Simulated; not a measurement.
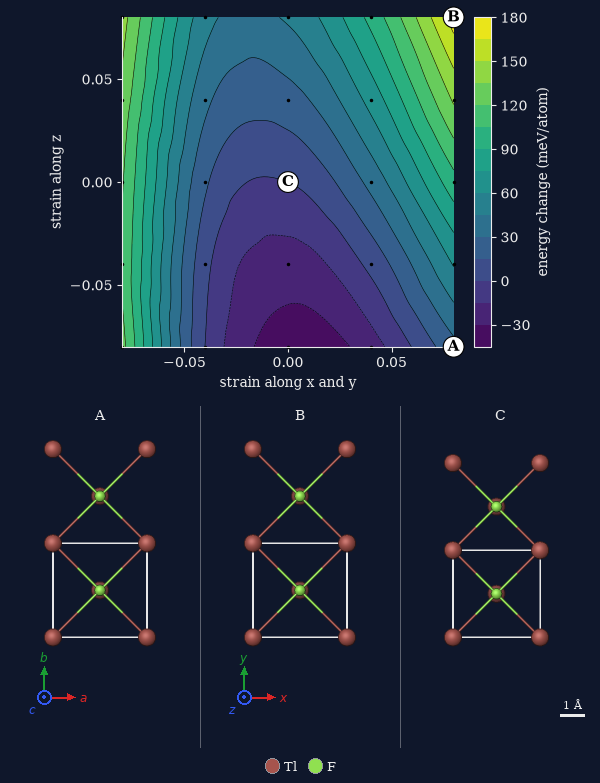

Energy scan for crystalline TlF (I4/mmm), in which the cell is strained equally along x and y and separately along z, with the atoms kept at their fractional coordinates. x, y and z are the Cartesian axes of the input. The map is interpolated between the computed points (dots). The lettered frames are marked on it. A ball-and-stick model of the conventional cell (2 times the calculation's cell), repeated 1 × 2 × 1 with one cell outlined, seen along the c axis. Lengths and directions refer to the drawn axes.

Theory: DFT LDA, scalar-relativistic, plane waves, PAW. Settings: plane-wave cutoff 420 eV; k-point mesh 10 × 10 × 10; occupations gaussian; smearing width 0.05 eV; no spin polarisation. Energies (free energies at the smearing named) are counted from the cell as listed in its source, which wasn't relaxed.

> What does the map show?

In pairs of (strain along x and y; strain along z): the lowest computed point lies at (0.000, −0.080) (−37.8 meV/atom), the highest at (0.080, 0.080) (171.9 meV/atom). It lies on the edge of the grid, so the true minimum may be outside the range scanned. The pressure runs from −6.3 GPa at (0.080, 0.040) to 14.4 GPa at (−0.080, −0.080). The frames lie at A (0.080, −0.080): 25.5 meV/atom, B (0.080, 0.080): 171.9 meV/atom, C (0.000, 0.000): 0.0 meV/atom.

Run times: 25 of the runs behind this (LDA single point; inputs of 2 atoms) needed 2 to 3.7 s of wall time each (median 2.6 s), on one thread of Arm Neoverse V2 (where recorded). Launch command of the longest: `dft run input.yaml --threads 1 --pin off --max-ram 2560MiB --backend cpu --events-out ev --progress --plain --runs-dir out`. Some hosts were shared, so the times are rough. The program was a development build.
